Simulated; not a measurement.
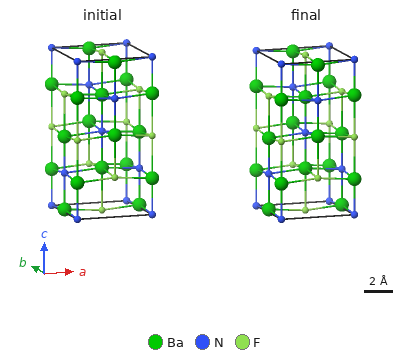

The structure of solid Ba2NF (built on the database structure type) before (left) and after (right) a relaxation, at one scale.

A ball-and-stick model of the conventional cell (2 times the calculation's cell), seen slightly off an axis. Lengths and directions refer to the drawn axes.

Computed with DFT, PBEsol, plane waves, PAW.

Input
```yaml
crystal:
  lattice:
    - [-2.870412, 2.870412, 5.822212]
    - [2.870412, -2.870412, 5.822212]
    - [2.870412, 2.870412, -5.822212]
  atoms:
    - { symbol: Ba, position: [0.769078, 0.769078, 0.0] }
    - { symbol: Ba, position: [0.230922, 0.230922, 0.0] }
    - { symbol: Ba, position: [0.980922, 0.480922, 0.5] }
    - { symbol: Ba, position: [0.519078, 0.019078, 0.5] }
    - { symbol: "N", position: [0.0, 0.0, 0.0] }
    - { symbol: "N", position: [0.75, 0.25, 0.5] }
    - { symbol: F, position: [0.5, 0.5, 0.0] }
    - { symbol: F, position: [0.25, 0.75, 0.5] }
kpoints:
  mp_grid: { grid: [6, 6, 6] }
hamiltonian:
  xc: pbesol
scf:
  occupations: { method: fermi_dirac, width: 0.03 }
relax:
  f_tol: 0.01
  cell: {}
  max_steps: 120
```

Run as
```bash
dft run input.yaml --threads 2 --pin off --max-ram 18432MiB --backend cpu --events-out ev --progress --plain --runs-dir out
```

### What changed between the two?

The largest moves relative to the cell, 0.015 Å, are those of Ba1, Ba2, Ba3 and Ba4. Ba4 goes along +c. F and N stay in place. The drawn cell changes as follows: a = b 5.741 → 5.599 Å (−2.5 %), c 11.644 → 11.456 Å (−1.6 %); the volume changes by −6.4 %. Near-neighbour distances that change, for instance: Ba1–N6 2.879 → 2.809 Å, Ba1–F8 2.879 → 2.809 Å, Ba1–N5 2.689 → 2.631 Å, Ba1–F7 3.133 → 3.097 Å. The space group stays I4_1/amd (No. 141). The energy falls by 0.143 eV per cell of the calculation in 4 accepted moves (7 points after the start). Largest force component: 0.19 eV/Å at the start, 0.00054 eV/Å at the end. Pressure: −3.37 GPa at the start and −0.01 GPa at the end. The line search rejected the trial step at point 1 of the run, counted from 0. The SCF was repeated twice at an unchanged geometry on a basis and grid sized afresh for the cell, which shifted the energy by 12.4 meV per cell of the calculation at most. The run took 38 s on 2 threads of AMD EPYC 7R13 Processor (Zen 3) (shared host), peak memory 0.72 GiB.
